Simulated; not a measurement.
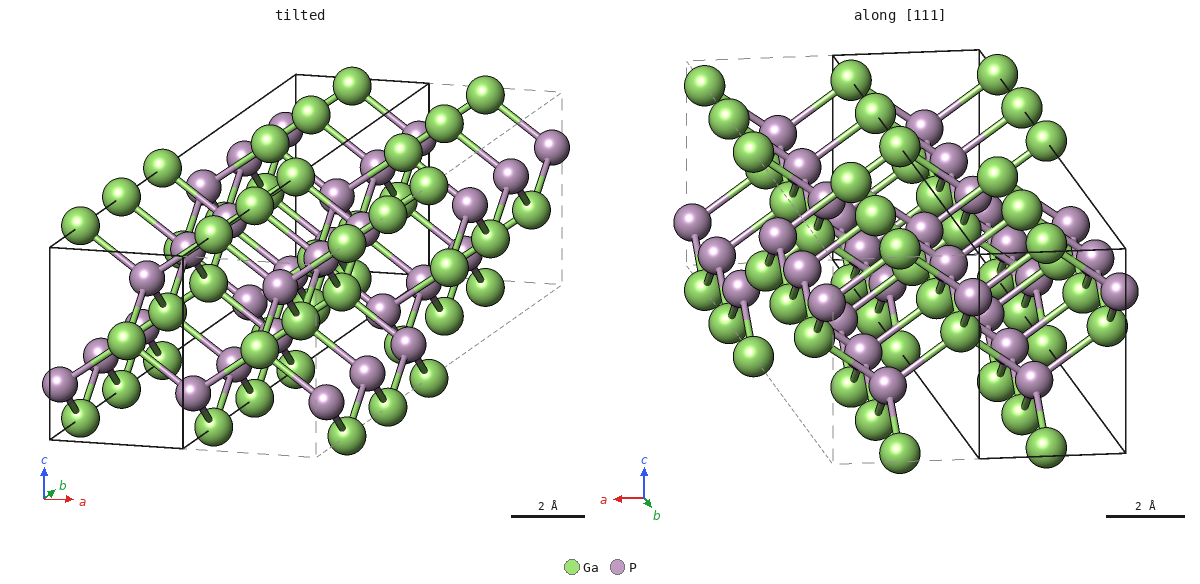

Drawn in the ball-and-stick manner and seen slightly off an axis and along [111]. Solid lines give the conventional unit cell, repeated here 2×1×1 times. Cell: a = 3.854 Å, b = 23.125 Å, c = 5.450 Å, α = 90.00°, β = 90.00°, γ = 90.00°.

The solid is GaP. It takes space group Cmc2_1 (No. 36) on a base-centred orthorhombic lattice. Counting shared atoms by their share gives 12 Ga, 12 P, or 24 atoms. Ga takes three kinds of site: 4a with three P in a trigonal pyramidal arrangement at about 2.4 Å; 4a with four P in a tetrahedral arrangement at about 2.4 Å; 4a with four P in a tetrahedral arrangement at about 2.4 Å. P takes three kinds of site: 4a with four Ga in a tetrahedral arrangement at about 2.4 Å; 4a with four Ga in a tetrahedral arrangement at about 2.4 Å; 4a with three Ga in a trigonal pyramidal arrangement at about 2.4 Å. The contacts within bonding distance build GaP layers parallel to (010).

Starting structure: a structure as deposited in the Crystallography Open Database. The cell was then strained or its atoms displaced on purpose. It was the input of a calculation with the program.

Time and hardware: the r2SCAN single point behind this (12 atoms in its input) took 62 s (wall time) on 2 threads of Arm Neoverse V2, with a peak memory of 1.1 GiB. The command was `dft run input.yaml --threads 2 --pin off --max-ram 5120MiB --backend cpu --events-out ev --progress --plain --runs-dir out`. The host was shared, so the time is rough. The program was a development build.
